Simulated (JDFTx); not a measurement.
## HfO₂: single-point calculation

- system: HfO₂ (Fm-3m, 3 atoms in the cell)
- method: Kohn-Sham DFT of a periodic cell, PBEsol, PseudoDojo-SR-PBEsol-0.4.1-standard, no spin polarisation (JDFTx 1.7.0 (patched build))

The structure derives from an entry of the Crystallography Open Database.

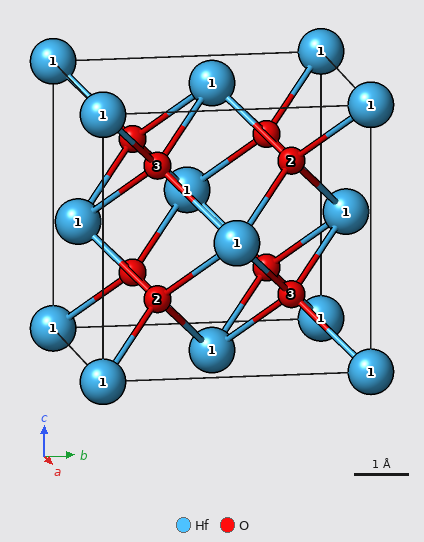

Fig. 1: The structure (ball-and-stick view of the cell 4 times as large as that of the calculation, set on its symmetry axes, seen slightly off an axis; atoms are numbered from 1 in the order of the input). Near neighbours in the crystal (not all of them lie inside the picture): Hf has 8 O at 2.21 Å; O has 4 Hf at 2.21 Å.

Results in brief

```json
{"quantity": "outcome", "value": "converged"}
{"quantity": "space group (tolerance 0.01 Å)", "value": "Fm-3m (225)"}
{"quantity": "electrons treated", "value": "24"}
{"quantity": "free energy", "value": "−2240.3084 eV"}
{"quantity": "gap on the k-point mesh", "value": "3.75 eV"}
{"quantity": "pressure", "value": "−13.21 GPa"}
{"quantity": "largest force (length of the vector)", "value": "under 0.001 eV/Å"}
{"quantity": "hardware", "value": "1 thread of Arm Neoverse V1, 24 GiB of memory available, shared host"}
{"quantity": "wall time", "value": "91 s"}
{"quantity": "peak memory", "value": "0.18 GiB"}
```

Notes

Spin–orbit coupling is left out, which matters for Hf. The cell is under a tension of 13.2 GPa at this level, so it is not at its volume of zero pressure.

Input file
```
lattice Face-Centered Cubic 9.6659491275
coords-type Lattice
ion Hf     0.0000000000     0.0000000000     0.0000000000 1
ion O      0.7500000000     0.7500000000     0.7500000000 1
ion O      0.2500000000     0.2500000000     0.2500000000 1

ion-species pseudo/Hf.upf
ion-species pseudo/O.upf
elec-cutoff 42 336
elec-ex-corr gga-PBEsol
kpoint-folding 9 9 9
elec-smearing Fermi 0.0018374661
elec-n-bands 18
electronic-SCF nIterations 100 energyDiffThreshold 1e-09
electronic-minimize nIterations 30 energyDiffThreshold 1e-7
converge-empty-states yes
forces-output-coords Cartesian

dump-name run.$VAR
dump End Ecomponents EigStats BandEigs Kpoints Forces Stress ElecDensity Dtot KEdensity
```

Run as:
```bash
jdftx -c 1 -i HfO2.in -o HfO2.out
```

The program's output
```
*************** JDFTx 1.7.0 (patched build) ***************

Input parsed successfully to the following command list (including defaults):
[... the input with its defaults ...]

---------- Setting up symmetries ----------

Found 48 point-group symmetries of the bravais lattice
Found 48 space-group symmetries with basis
Applied RMS atom displacement 0 bohrs to make symmetries exact.

---------- Initializing the Grid ----------
R =
[            0      4.83297      4.83297  ]
[      4.83297            0      4.83297  ]
[      4.83297      4.83297            0  ]
unit cell volume = 225.774
G =
[  -0.650033   0.650033   0.650033  ]
[   0.650033  -0.650033   0.650033  ]
[   0.650033   0.650033  -0.650033  ]
Minimum fftbox size, Smin = [  60  60  60  ]
Chosen fftbox size, S = [  60  60  60  ]

---------- Initializing tighter grid for wavefunction operations ----------
R =
[            0      4.83297      4.83297  ]
[      4.83297            0      4.83297  ]
[      4.83297      4.83297            0  ]
unit cell volume = 225.774
G =
[  -0.650033   0.650033   0.650033  ]
[   0.650033  -0.650033   0.650033  ]
[   0.650033   0.650033  -0.650033  ]
Minimum fftbox size, Smin = [  40  40  40  ]
Chosen fftbox size, S = [  40  40  40  ]

---------- Exchange Correlation functional ----------
Initalized PBEsol GGA exchange.
Initalized PBEsol GGA correlation.

---------- Setting up pseudopotentials ----------
Width of ionic core gaussian charges (only for fluid interactions / plotting) set to 0

Reading pseudopotential file 'pseudo/Hf.upf':
  'Hf' pseudopotential, 'PBESOL' functional
  Generated using ONCVPSP code by D. R. Hamann
  12 valence electrons, 4 orbitals, 8 projectors, 1001 radial grid points, with lMax = 3
    5S    l: 0   occupation:  2.0   eigenvalue: -2.463722
    5P    l: 1   occupation:  6.0   eigenvalue: -1.307898
    5D    l: 2   occupation:  2.0   eigenvalue: -0.099752
    6S    l: 0   occupation:  2.0   eigenvalue: -0.188562
  Core radius for overlap checks: 2.38 bohrs.

Reading pseudopotential file 'pseudo/O.upf':
  'O' pseudopotential, 'PBESOL' functional
  Generated using ONCVPSP code by D. R. Hamann
  6 valence electrons, 2 orbitals, 5 projectors, 936 radial grid points, with lMax = 2
    2S    l: 0   occupation:  2.0   eigenvalue: -0.874950
    2P    l: 1   occupation:  4.0   eigenvalue: -0.329796
  Core radius for overlap checks: 1.39 bohrs.

Initialized 2 species with 3 total atoms.

Folded 1 k-points by 9x9x9 to 729 k-points.

---------- Setting up k-points, bands, fillings ----------
Reduced to 35 k-points under symmetry.
Computing the number of bands and number of electrons
Calculating initial fillings.
nElectrons:  24.000000   nBands: 18   nStates: 35

----- Setting up reduced wavefunction bases (one per k-point) -----
average nbasis = 2936.333 , ideal nbasis = 2935.225

---------- Setting up ewald sum ----------
Optimum gaussian width for ewald sums = 2.051618 bohr.
Real space sum over 1331 unit cells with max indices [  5  5  5  ]
Reciprocal space sum over 3375 terms with max indices [  7  7  7  ]

---------- Allocating electronic variables ----------
Initializing wave functions:  linear combination of atomic orbitals
Hf pseudo-atom occupations:   s ( 2 2 )  p ( 6 )  d ( 2 )
O pseudo-atom occupations:   s ( 2 )  p ( 4 )
	FillingsUpdate:  mu: +0.612814331  nElectrons: 24.000000
LCAOMinimize: Iter:   0  F: -81.9306999165076206  |grad|_K:  9.539e-03  alpha:  1.000e+00
	FillingsUpdate:  mu: +0.585074538  nElectrons: 24.000000
LCAOMinimize: Iter:   1  F: -82.0627024463938710  |grad|_K:  7.571e-03  alpha:  1.219e-01  linmin: -2.921e-01  cgtest:  9.146e-01
LCAOMinimize: Encountered beta<0, resetting CG.
[... 14 lines of inner loops ...]
LCAOMinimize: Iter:   6  F: -82.2248611432956125  |grad|_K:  1.039e-06  alpha:  4.591e-01  linmin: -4.665e-05  cgtest:  6.703e-03
	FillingsUpdate:  mu: +0.526279940  nElectrons: 24.000000
LCAOMinimize: Iter:   7  F: -82.2248611480349325  |grad|_K:  5.162e-08  alpha:  6.948e-01  linmin:  2.574e-03  cgtest: -3.570e-02
LCAOMinimize: Converged (|Delta F|<1.000000e-06 for 2 iters).

-------- Electronic minimization -----------
Will mix electronic density at each iteration.
	FillingsUpdate:  mu: +0.526279940  nElectrons: 24.000000
	FillingsUpdate:  mu: +0.514870897  nElectrons: 24.000000
SCF: Cycle:  0   F: -82.302084398188526   dF: -7.722e-02   |Residual|: 1.926e-01   |deigs|: 1.525e-02
	FillingsUpdate:  mu: +0.474737513  nElectrons: 24.000000
SCF: Cycle:  1   F: -82.328314896321814   dF: -2.623e-02   |Residual|: 3.573e-02   |deigs|: 2.240e-02
	FillingsUpdate:  mu: +0.481432800  nElectrons: 24.000000
SCF: Cycle:  2   F: -82.329766358211387   dF: -1.451e-03   |Residual|: 1.867e-02   |deigs|: 5.466e-03
	FillingsUpdate:  mu: +0.481858776  nElectrons: 24.000000
SCF: Cycle:  3   F: -82.329809917281040   dF: -4.356e-05   |Residual|: 3.062e-03   |deigs|: 2.278e-03
	FillingsUpdate:  mu: +0.481354549  nElectrons: 24.000000
SCF: Cycle:  4   F: -82.329811465477832   dF: -1.548e-06   |Residual|: 2.027e-03   |deigs|: 8.419e-04
	FillingsUpdate:  mu: +0.481877691  nElectrons: 24.000000
SCF: Cycle:  5   F: -82.329815243894402   dF: -3.778e-06   |Residual|: 3.261e-04   |deigs|: 4.995e-04
	FillingsUpdate:  mu: +0.481857491  nElectrons: 24.000000
SCF: Cycle:  6   F: -82.329815336544328   dF: -9.265e-08   |Residual|: 1.488e-04   |deigs|: 1.984e-04
	FillingsUpdate:  mu: +0.481839607  nElectrons: 24.000000
SCF: Cycle:  7   F: -82.329815358239330   dF: -2.170e-08   |Residual|: 5.688e-05   |deigs|: 1.295e-04
	FillingsUpdate:  mu: +0.481831990  nElectrons: 24.000000
SCF: Cycle:  8   F: -82.329815362427780   dF: -4.188e-09   |Residual|: 1.612e-05   |deigs|: 1.372e-04
	FillingsUpdate:  mu: +0.481828313  nElectrons: 24.000000
SCF: Cycle:  9   F: -82.329815362986636   dF: -5.589e-10   |Residual|: 8.185e-06   |deigs|: 1.377e-04
	FillingsUpdate:  mu: +0.481830408  nElectrons: 24.000000
SCF: Cycle: 10   F: -82.329815363178881   dF: -1.922e-10   |Residual|: 5.813e-06   |deigs|: 1.216e-04
SCF: Converged (|Delta E|<1.000000e-09 for 2 iters).

Setting wave functions to eigenvectors of Hamiltonian
Converging empty states (this may take a while): |deigs|: 7.025e-04

# Stress tensor in Cartesian coordinates [Eh/a0^3]:
[  0.000449102            0            0  ]
[            0  0.000449102            0  ]
[            0            0  0.000449102  ]

# Ionic positions in lattice coordinates:
ion Hf   0.000000000000000   0.000000000000000   0.000000000000000 1
ion O   0.750000000000000   0.750000000000000   0.750000000000000 1
ion O   0.250000000000000   0.250000000000000   0.250000000000000 1

# Forces in Cartesian coordinates:
force Hf  -0.000000000000000   0.000000000000000  -0.000000000000000 1
force O   0.000000000000000   0.000000000000000  -0.000000000000000 1
force O  -0.000000000000000  -0.000000000000000   0.000000000000000 1

# Energy components:
   Eewald =      -67.2333631152593227
       EH =       13.9523309953368777
     Eloc =      -47.7350497714672386
      Enl =       -2.5848041442872352
      Exc =      -22.4496892411503026
 Exc_core =        7.2475386060846922
       KE =       36.4732213075636622
-------------------------------------
     Etot =      -82.3298153631788807
       TS =        0.0000000000000021
-------------------------------------
        F =      -82.3298153631788807

IonicMinimize: Iter:   0  F: -82.329815363178881  |grad|_K:        nan
IonicMinimize: None of the convergence criteria satisfied after 0 iterations.

#--- Lowdin population analysis ---
# oxidation-state Hf +1.431
# oxidation-state O -0.668 -0.668

Dumping 'run.eigStats' ...
	eMin: -1.816073 at state 0 ( [ +0.000000 +0.000000 +0.000000 ] spin 0 )
	HOMO: +0.431204 at state 24 ( [ +0.000000 +0.444444 -0.444444 ] spin 0 )
	mu  : +0.481828
	LUMO: +0.569024 at state 23 ( [ +0.000000 +0.444444 +0.444444 ] spin 0 )
	eMax: +0.914353 at state 24 ( [ +0.000000 +0.444444 -0.444444 ] spin 0 )
	HOMO-LUMO gap: +0.137820
	Optical gap  : +0.142075 at state 24 ( [ +0.000000 +0.444444 -0.444444 ] spin 0 )
Done!
```
